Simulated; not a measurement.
```yaml
crystal:
  lattice:
    - [6.06000, 0.00000, 0.00000]
    - [0.00000, 6.06000, 0.00000]
    - [0.00000, 0.00000, 6.06000]
  atoms:
    - { symbol: La, position: [0.00000, 0.00000, 0.00000] }
    - { symbol: La, position: [0.50000, 0.50000, 0.00000] }
    - { symbol: La, position: [0.50000, 0.00000, 0.50000] }
    - { symbol: La, position: [0.00000, 0.50000, 0.50000] }
    - { symbol: Se, position: [0.50000, 0.00000, 0.00000] }
    - { symbol: Se, position: [0.00000, 0.50000, 0.00000] }
    - { symbol: Se, position: [0.00000, 0.00000, 0.50000] }
    - { symbol: Se, position: [0.50000, 0.50000, 0.50000] }
```

Space group Fm-3m; computed pressure about 3 GPa in this cell.

Theory: Kohn-Sham DFT of a periodic cell, RPBE, built-in PAW.

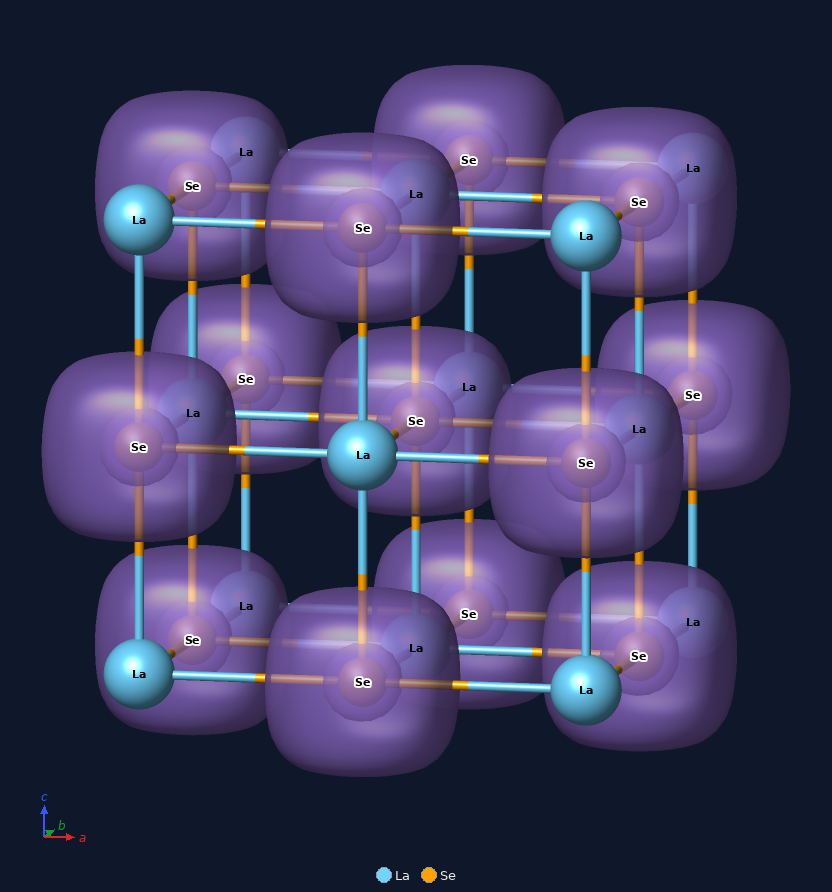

LaSe. Isosurface of the ELF at 0.6 (purple), seen slightly off an axis. Core shells and regions of very low density are left out. Sticks mark near contacts.

In a PAW calculation such maps are meaningful between the atoms, not at the nuclei.

Identify the bonds, lone pairs and shells in this picture.

Answer. At this value the surface marks out four regions wrapped around Se (the valence shell of each), counted in one cell of 8 atoms. Regions shared between cells count once.

Values along some short contacts:
La–Se (3.03 Å): the ELF is about 0.20 at the midpoint: no localised pair shows between them.

Does the calculation give a band gap?

Answer. It is metallic or semimetallic at this level of theory: no gap opens.

Timing: the RPBE band structure behind this (2 atoms in its input) needed 1.3 s of wall time on 2 threads of Intel Xeon 6975P-C (Granite Rapids), with a peak memory of 0.41 GiB. Command: `dft run input.yaml --threads 2 --pin off --max-ram 5632MiB --backend cpu --events-out ev --progress --plain --runs-dir out`. The host was shared, so the time is rough. The program was a development build.
